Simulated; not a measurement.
Single-point calculation, with input and output: FeNi3

FeNi3 (Pm-3m, 4 atoms in the cell), computed with DFT PBE, scalar-relativistic, plane waves, PAW, spin-polarised.

The structure derives from an entry of the Crystallography Open Database. It belongs to a series of runs on one base structure; here: volume × 0.94. Figures and captions count atoms from 1; the log counts them from 0 in places.

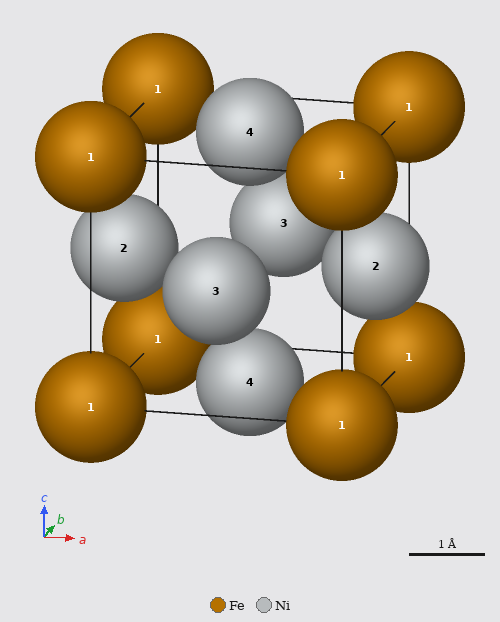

The structure as given in the input (spheres-only view of the cell of the calculation, seen slightly off an axis; atoms are numbered from 1 in the order of the input).

Input:
```yaml
crystal:
  lattice:
    - [3.4713491778, 0.0, 0.0]
    - [0.0, 3.4713491778, 0.0]
    - [0.0, 0.0, 3.4713491778]
  atoms:
    - { symbol: Fe, position: [0.0, 0.0, 0.0], spin: 3.2 }
    - { symbol: Ni, position: [0.0, 0.5, 0.5], spin: 0.75 }
    - { symbol: Ni, position: [0.5, 0.0, 0.5], spin: 0.75 }
    - { symbol: Ni, position: [0.5, 0.5, 0.0], spin: 0.75 }
basis:
  ecutwfc: 420
kpoints:
  mp_grid: { grid: [12, 12, 12] }
hamiltonian:
  xc: pbe
scf:
  occupations: { method: gaussian, width: 0.1 }
output:
  forces: true
  stress: true
  eigenvalues: true
  populations: true
  write_density: true
  write_potential: true
  elf: true
  volumetric_format: npy
magnetization:
  spin_polarized: true
```

Launch command:
```bash
dft run input.yaml --threads 1 --pin off --max-ram 2560MiB --backend cpu --events-out ev --progress --plain --runs-dir out
```

The program's output:
```
Engine: dft, x86_64-unknown-linux-gnu
Pseudopotentials: kind: paw
Pseudopotential: Fe, paw, valence charge 16, recommended cutoff 420 eV (normal), Fe.paw
Pseudopotential: Ni, paw, valence charge 18, recommended cutoff 420 eV (normal), Ni.paw
Functional definition: PBE
  parameter kappa = 0.804
  parameter beta = 0.06672455060314922
  exchange = pbe_x(kappa = kappa, mu = beta*pi^2/3)
  correlation = pbe_c(beta = beta)
Crystal: 4 atoms, lattice volume = 41.831 Å³
Basis set: ecut = 420 eV, 799 PW (Γ), exchange–correlation on 48×48×48 points (8 copies of the dense FFT grid, shifted against one another)
Bands: 46, of which v1, the nominal top of the filled ones, is band 35 counted from 1 (34 counted from 0)
Symmetry: 48 space group operations
Space group: Pm-3m (ITA 221), of the structure as read, at distance tolerance 3.5e-5 Å
Magnetic group: BNS 221.92 (UNI 1594), of the structure as read, at distance tolerance 3.5e-5 Å
k-points: 84 of 1728
Non-local potential: Fe, projectors of the file, l = 0: 3, l = 1: 2, l = 2: 3, l = 3: 1
Non-local potential: Ni, projectors of the file, l = 0: 3, l = 1: 2, l = 2: 3, l = 3: 1
PAW form: soft (Blöchl's): semilocal exchange-correlation on the pseudo side does not see the compensation charge
PAW one-centre angular grid: Fe, 590 points (default); XC on 64 Gauss nodes
PAW one-centre angular grid: Ni, 590 points (default); XC on 64 Gauss nodes
Initial density: superposition of atomic densities (chi_scale 0.1, normalization cell)
Starting moments: Σ|m| = 5.45 μB on 4 of 4 sites
Initial wavefunctions: pseudopotential atomic-orbital guess
Functional: x = pbe(κ = 0.804, μ = 0.2195149727645171), c = pbe(β = 0.06672455060314922)
SCF iter   1: F=—  HF=-21997.508398 eV  |F-HF|=—  |Δ(HF+E_count)|=         —  Δρ=8.94e-2 (↑4.02e-2 ↓8.94e-2)  dr2=3.50e0  dr2_m=5.46e-1  M=5.275 μB ∫|m|=5.505 μB  β_m=0.30  ethr=3.10e-3  ⟨swp⟩=5.1  Hψ=24236  notcnv=0  defer=141
Mixer restart at iter 1: flushing history
preconditioner: auto → Kerker (q_TF=auto, 2.973 Å⁻¹)  [metal: Δε(μ)=0.021 eV  Ē_g=9.395 eV  σ=0.100 eV  W_gap=0.12  n_scr=18 (ndim 8)  ℏωp=35.4 eV  f_vac=0.000  D(μ)=2.93/eV (n_scr^D=26)]
spin=Collinear: Kerker preconditioning applied to the charge; magnetization (m = ρ↑ − ρ↓) channel mixes plain (no charge-response kernel on spin).
SCF iter   2: F=—  HF=-21996.606549 eV  |F-HF|=—  |Δ(HF+E_count)|=   9.02e-1  Δρ=2.75e-2 (↑2.49e-2 ↓2.75e-2)  dr2=4.67e-1  dr2_m=1.14e-1  M=5.113 μB ∫|m|=5.399 μB  β_m=0.33  ethr=3.10e-3  ⟨swp⟩=2.4  Hψ=12389  notcnv=0  defer=707
SCF iter   3: F=—  HF=-21997.852558 eV  |F-HF|=—  |Δ(HF+E_count)|=    1.25e0  Δρ=1.73e-2 (↑1.73e-2 ↓1.62e-2)  dr2=1.82e-1  dr2_m=4.17e-2  M=5.004 μB ∫|m|=5.336 μB  β_m=0.53  ethr=6.68e-4  ⟨swp⟩=2.7  Hψ=11269  notcnv=0  defer=710
SCF iter   4: F=—  HF=-21999.497641 eV  |F-HF|=—  |Δ(HF+E_count)|=    1.65e0  Δρ=2.41e-2 (↑1.38e-2 ↓2.41e-2)  dr2=3.86e-1  dr2_m=2.00e-2  M=4.813 μB ∫|m|=5.217 μB  β_m=0.63  ethr=2.60e-4  ⟨swp⟩=2.3  Hψ=12401  notcnv=0  defer=722
SCF iter   5: F=—  HF=-21999.860688 eV  |F-HF|=—  |Δ(HF+E_count)|=   3.63e-1  Δρ=1.30e-2 (↑1.10e-2 ↓1.30e-2)  dr2=1.50e-1  dr2_m=3.92e-3  M=4.777 μB ∫|m|=5.203 μB  β_m=0.68  ethr=2.60e-4  ⟨swp⟩=2.1  Hψ=11632  notcnv=0  defer=712
SCF iter   6: F=—  HF=-21999.900223 eV  |F-HF|=—  |Δ(HF+E_count)|=   3.95e-2  Δρ=2.12e-3 (↑2.12e-3 ↓1.96e-3)  dr2=4.94e-3  dr2_m=2.52e-4  M=4.765 μB ∫|m|=5.201 μB  β_m=0.84  ethr=2.14e-4  ⟨swp⟩=2.1  Hψ=11896  notcnv=0  defer=708
SCF iter   7: F=—  HF=-21999.903945 eV  |F-HF|=—  |Δ(HF+E_count)|=   3.72e-3  Δρ=1.32e-3 (↑1.27e-3 ↓1.32e-3)  dr2=1.57e-3  dr2_m=1.51e-4  M=4.765 μB ∫|m|=5.207 μB  β_m=0.86  ethr=7.06e-6  ⟨swp⟩=2.0  Hψ=11226  notcnv=0  defer=704
SCF iter   8: F=—  HF=-21999.904869 eV  |F-HF|=—  |Δ(HF+E_count)|=   9.24e-4  Δρ=7.48e-4 (↑6.87e-4 ↓7.48e-4)  dr2=4.99e-4  dr2_m=7.52e-6  M=4.763 μB ∫|m|=5.207 μB  β_m=0.93  ethr=2.24e-6  ⟨swp⟩=2.2  Hψ=10856  notcnv=0  defer=704
SCF iter   9: F=—  HF=-21999.905123 eV  |F-HF|=—  |Δ(HF+E_count)|=   2.54e-4  Δρ=2.02e-4 (↑1.02e-4 ↓2.02e-4)  dr2=2.24e-5  dr2_m=1.70e-6  M=4.761 μB ∫|m|=5.206 μB  β_m=0.96  ethr=7.13e-7  ⟨swp⟩=2.0  Hψ=10721  notcnv=0  defer=704
SCF iter  10: F=—  HF=-21999.905129 eV  |F-HF|=—  |Δ(HF+E_count)|=   6.08e-6  Δρ=7.83e-5 (↑5.67e-5 ↓7.83e-5)  dr2=5.59e-6  dr2_m=7.46e-8  M=4.761 μB ∫|m|=5.207 μB  β_m=0.98  ethr=3.20e-8  ⟨swp⟩=2.0  Hψ=10958  notcnv=0  defer=704
SCF iter  11: F=—  HF=-21999.905129 eV  |F-HF|=—  |Δ(HF+E_count)|=   2.47e-7  Δρ=1.32e-5 (↑9.13e-6 ↓1.32e-5)  dr2=1.06e-7  dr2_m=7.88e-9  M=4.761 μB ∫|m|=5.207 μB  β_m=0.99  ethr=7.98e-9  ⟨swp⟩=1.9  Hψ=10477  notcnv=0  defer=704
SCF iter  12: F=—  HF=-21999.905129 eV  |F-HF|=—  |Δ(HF+E_count)|=   1.39e-7  Δρ=1.16e-5 (↑6.67e-6 ↓1.16e-5)  dr2=8.73e-8  dr2_m=2.84e-9  M=4.761 μB ∫|m|=5.207 μB  β_m=0.95  ethr=1.51e-10  ⟨swp⟩=2.1  Hψ=12036  notcnv=0  defer=704
SCF iter  13: F=—  HF=-21999.905129 eV  |F-HF|=—  |Δ(HF+E_count)|=  5.82e-10  Δρ=7.45e-6 (↑3.38e-6 ↓7.45e-6)  dr2=3.56e-8  dr2_m=1.78e-9  M=4.761 μB ∫|m|=5.207 μB  β_m=0.74  ethr=1.25e-10  ⟨swp⟩=2.0  Hψ=10585  notcnv=0  defer=704
SCF iter  14: F=-21999.905129 eV  HF=-21999.905129 eV  |F-HF|=1.66e-8  |Δ(HF+E_count)|=   2.47e-9  Δρ=5.48e-6 (↑1.59e-6 ↓5.48e-6)  dr2=1.74e-8  dr2_m=1.53e-9  M=4.761 μB ∫|m|=5.207 μB  ethr=5.08e-11  ⟨swp⟩=10.6  Hψ=48088  notcnv=0
SCF 1 converged in 14 iterations: F = -21999.905129 eV  dr2 = 1.74e-8
  greatest PAW one-centre occupation: 1.002 electrons in one spin orbital (limit 2), on the Fe atom at site 0 (counted from 0), in its partial waves of l = 1
```

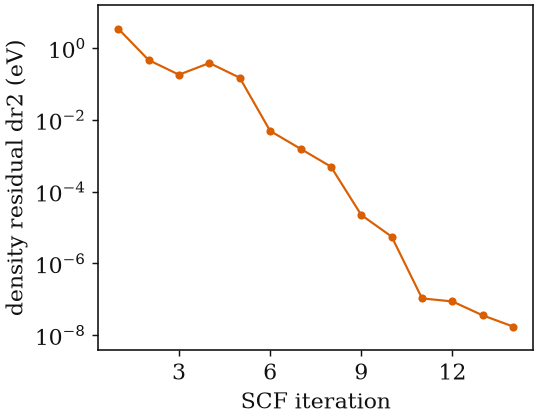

Convergence of the self-consistent field: density residual dr2 against the SCF iteration. The residual comes down, with one marked jump up, by a factor of about 2, at step 4.

```
SCF converged after 14 iterations
Magnetization: 4.7614 μB (37.3807 up, 32.6193 down)
Absolute magnetization: 5.2093 μB (∫|ρ↑−ρ↓|, with the PAW one-centre terms)
Spin contamination: 0.0904 ħ² per cell (⟨S²⟩ above its minimum at these occupations)
Per-site moments (μB) at R_I (Å): [(2.835243024027751, 1.0125284991890997), (0.6861992960539895, 1.0125284991890997), (0.6861992960539883, 1.0125284991890997), (0.686199296053989, 1.0125284991890997)]
Free energy (F): -21999.905129 eV
Harris-Foulkes:  -21999.905129 eV  (|F-HF|=1.66e-8)
Internal energy: -21999.891527 eV  (E = F + TS)
E sigma→0 (E₀):  -21999.898328 eV
Entropy (-TS):   -0.013602 eV (-3.400 meV/atom)
Fermi energy:    19.733803 eV
--- Per-component energies (eV) ---
  E_band       = -989.058246
  E_kinetic    = 1200.133766
  E_local      = -12105.662814  (includes V_loc(G=0)·N_el)
  E_nonlocal   = 2123.642551
  E_hartree    = 5073.058171
  E_xc         = -374.595695
  E_vxc        = -482.983087  (∫ρ·V_xc dr)
  E_paw        = -6253.514790  (= ΣΔE_a)
  E_vpaw       = -1870.299252  (= ΣTr[D̂ρ^β])
  E_aug_tail   = 0.002465  (compensation charges beyond the density's cutoff)
  E_ewald      = -11662.955181
  E_smearing   = -0.013602  (= −TS)
  E_closure    = -0.000000  (closes the sum)
  Σ components = -21999.905129   (vs F -21999.905129, Δ=0.00e0)
--- Forces (eV/Å), atoms counted from 1 ---
  atom   1  Fe    -0.00000000    -0.00000000     0.00000000
  atom   2  Ni     0.00000000     0.00000000     0.00000000
  atom   3  Ni     0.00000000    -0.00000000    -0.00000000
  atom   4  Ni     0.00000000     0.00000000    -0.00000000
  max |Σ_I F_I| component: 1.69e-28 eV/Å
--- Stress (GPa, compression-positive) ---
       14.171414       0.000000       0.000000
       -0.000000      14.171414       0.000000
        0.000000       0.000000      14.171414
  P = ⅓ Tr σ = 14.1714 GPa (141.714 kbar)
--- Band table (eV; the first three rows and the last of 168) ---
  k-point 0 ↑: bands = ["-84.1688", "-84.1286", "-84.1286", "-69.3973", "-44.6159", "-44.6159", "-44.6159", "-44.5285", "-44.5285", "-44.5285", "-44.4369", "-44.4369", "-44.4369", "-35.4316", "-35.4316", "-35.4316", "10.1237", "14.0367", "14.0367", "14.6612", "14.8269", "14.8269", "14.8269", "16.8658", "16.8658", "16.8658", "18.0335", "18.0335", "18.9061", "18.9071", "18.9071", "19.1055", "19.1055", "19.1055", "19.1077", "19.1077", "19.1077", "21.9401", "21.9401", "21.9401", "29.0919", "29.0919", "29.4903", "34.3403", "34.3403", "34.3403"]
  k-point 1 ↑: bands = ["-84.1681", "-84.1292", "-84.1286", "-69.3973", "-44.6142", "-44.6142", "-44.6132", "-44.5289", "-44.5289", "-44.5286", "-44.4397", "-44.4381", "-44.4381", "-35.4322", "-35.4317", "-35.4317", "10.2182", "14.0689", "14.0840", "14.6976", "14.8572", "14.8616", "14.8616", "16.8290", "16.8933", "16.8933", "17.9968", "18.0454", "18.8618", "18.8642", "18.8642", "18.8646", "18.8936", "19.0546", "19.0546", "19.1056", "19.1078", "21.4654", "22.2589", "22.2589", "29.1110", "29.3095", "29.9097", "34.0170", "34.0170", "34.0354"]
  k-point 2 ↑: bands = ["-84.1664", "-84.1309", "-84.1286", "-69.3973", "-44.6094", "-44.6094", "-44.6055", "-44.5303", "-44.5303", "-44.5289", "-44.4480", "-44.4414", "-44.4414", "-35.4336", "-35.4319", "-35.4319", "10.4987", "14.1449", "14.2189", "14.8063", "14.9463", "14.9657", "14.9657", "16.7221", "16.9743", "16.9743", "17.8902", "18.0797", "18.3336", "18.3336", "18.7301", "18.7448", "18.8555", "18.9066", "18.9066", "19.1058", "19.1080", "20.3917", "23.0197", "23.0197", "29.1707", "29.4011", "31.3877", "32.9363", "32.9363", "33.3064"]
  k-point 83 ↓: bands = ["-83.2478", "-83.2478", "-83.2478", "-66.0966", "-43.7903", "-43.7472", "-43.7472", "-43.7472", "-43.5944", "-43.5944", "-43.5944", "-43.5653", "-43.5653", "-32.2133", "-32.2133", "-32.2133", "14.8798", "14.8798", "14.8798", "15.0245", "17.6735", "17.6735", "17.6735", "17.8634", "17.8634", "17.8634", "18.1733", "18.1733", "19.0119", "19.1022", "19.1022", "19.1022", "19.8042", "19.8042", "19.8042", "20.5906", "20.5906", "20.5906", "20.9346", "20.9346", "26.4177", "26.4177", "26.4177", "26.9397", "41.2529", "41.2529"]
--- Löwdin populations: 4 sites ---
  site symbol       q [e]    m [muB]
     0     Fe     15.7260     2.8819
     1     Ni     17.7916     0.6791
     2     Ni     17.7916     0.6791
     3     Ni     17.7916     0.6791
  spilling = 0.012847 (of n_electrons = 70.000000)
```

File populations.tsv:
```
# site	symbol	l	j	q_up	q_dn
# orbitals = lowdin
# n_electrons = 70.000000
# spilling = 0.012847
0	Fe	0_3S	-	0.993150	0.993837
0	Fe	0_4S	-	0.485095	0.490721
0	Fe	1_3P	-	2.998573	2.998284
0	Fe	2_3D	-	4.827110	1.939193
1	Ni	0_3S	-	0.997508	0.997525
1	Ni	0_4S	-	0.467892	0.485493
1	Ni	1_3P	-	2.998992	2.998808
1	Ni	2_3D	-	4.770953	4.074412
2	Ni	0_3S	-	0.997508	0.997525
2	Ni	0_4S	-	0.467892	0.485493
2	Ni	1_3P	-	2.998992	2.998808
2	Ni	2_3D	-	4.770953	4.074412
3	Ni	0_3S	-	0.997508	0.997525
3	Ni	0_4S	-	0.467892	0.485493
3	Ni	1_3P	-	2.998992	2.998808
3	Ni	2_3D	-	4.770953	4.074412
```

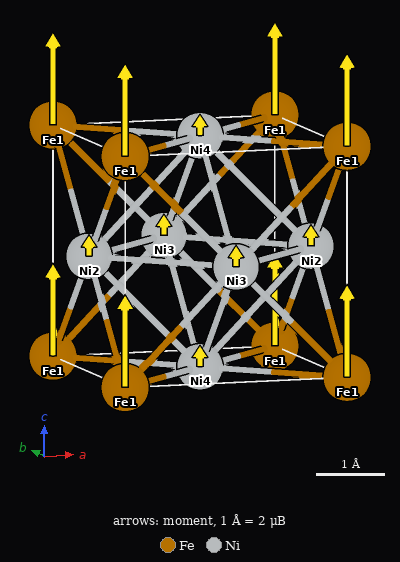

Magnetic moments of the sites as yellow arrows (ball-and-stick view of the cell of the calculation, seen slightly off an axis; atoms are numbered from 1 in the order of the input); small moments hardly show. The run is collinear, so the axis drawn is arbitrary. Site moments: Fe1 (2.84 μB); all 3 Ni atoms (0.69 μB). They are counted near the atoms and needn't add up to the moment of the cell.

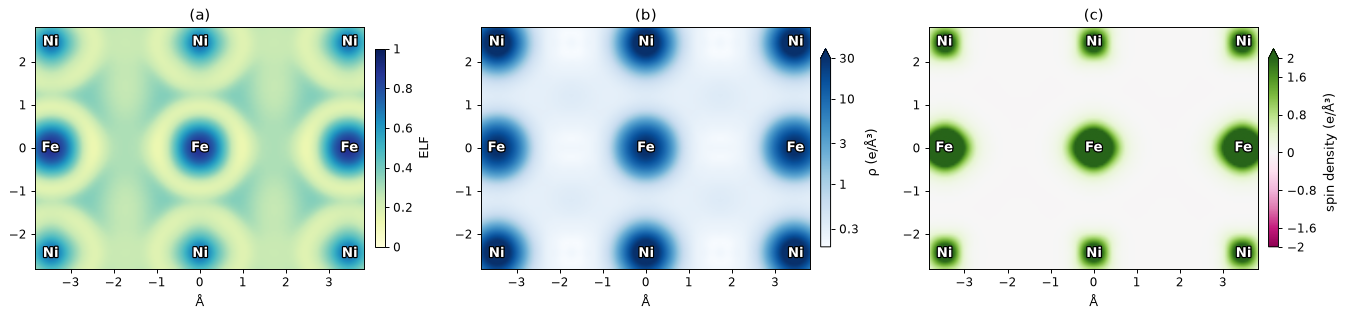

(a) ELF; (b) valence electron density; (c) magnetisation density (up minus down) on the (110) plane of the conventional cell. Atoms in the plane: Fe and Ni. Fe–Ni (2.45 Å): ρ at the midpoint is about 0.35 e/Å³; the ELF is about 0.25 at the midpoint; no localised pair between them. Away from the nuclei the density in this plane falls to 0.18 e/Å³ at its lowest. The strong features right at Fe and Ni lie inside the PAW spheres (semicore, d or f shells) and say nothing about bonding. The cell of the calculation (4 atoms) carries 4.8 μB net. The fields are those of the smooth PAW valence density.

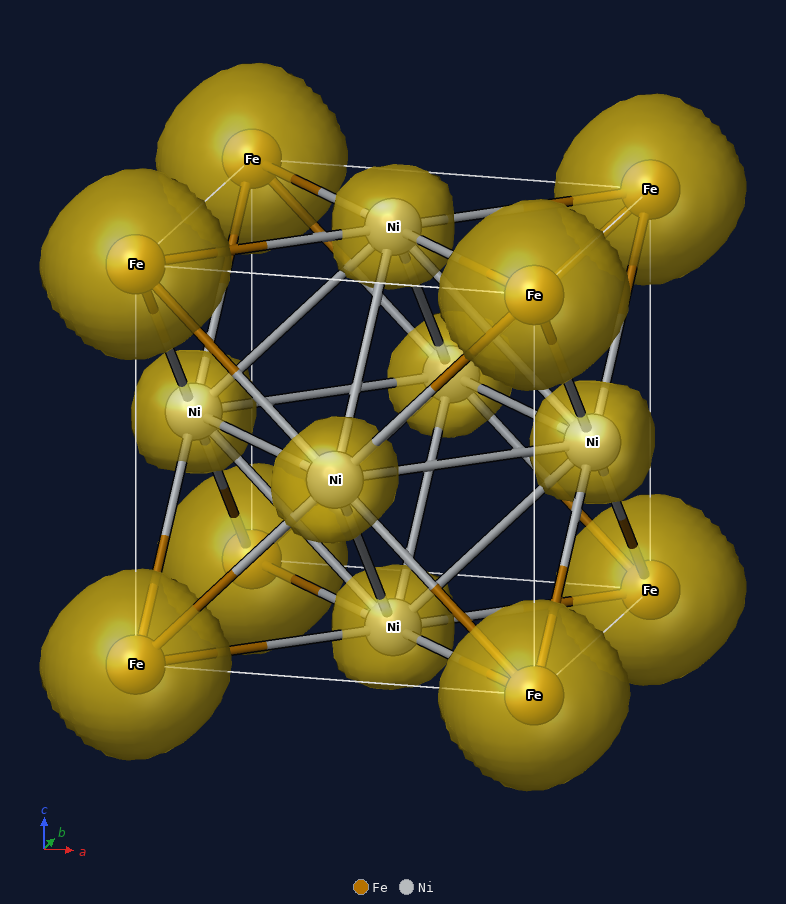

Isosurfaces of the magnetisation density (up minus down) at +0.3 (yellow) and −0.3 e/Å³ (cyan), seen slightly off an axis. Sticks mark near contacts. The outline is the cell set on symmetry axes. The cell of the calculation (4 atoms) carries 4.8 μB net. Only one sign reaches the isovalue.

Key numbers:

| quantity | value |
| --- | --- |
| outcome | converged |
| space group (tolerance 0.01 Å) | Pm-3m (221) |
| electrons treated | 70 |
| free energy | −21999.9051 eV |
| Fermi energy | 19.734 eV |
| gap on the k-point mesh | none (metallic) |
| net moment of the cell | 4.76 μB |
| integrated absolute moment | 5.21 μB |
| pressure | 14.17 GPa |
| largest force (length of the vector) | under 0.001 eV/Å |
| hardware | 1 thread of Intel Xeon (Emerald Rapids), 128 GiB of memory available, shared host |
| wall time | 20 s |
| peak memory | 0.7 GiB |

Remarks:

The cell is under a pressure of 14.2 GPa at this level, so it is not at its volume of zero pressure.
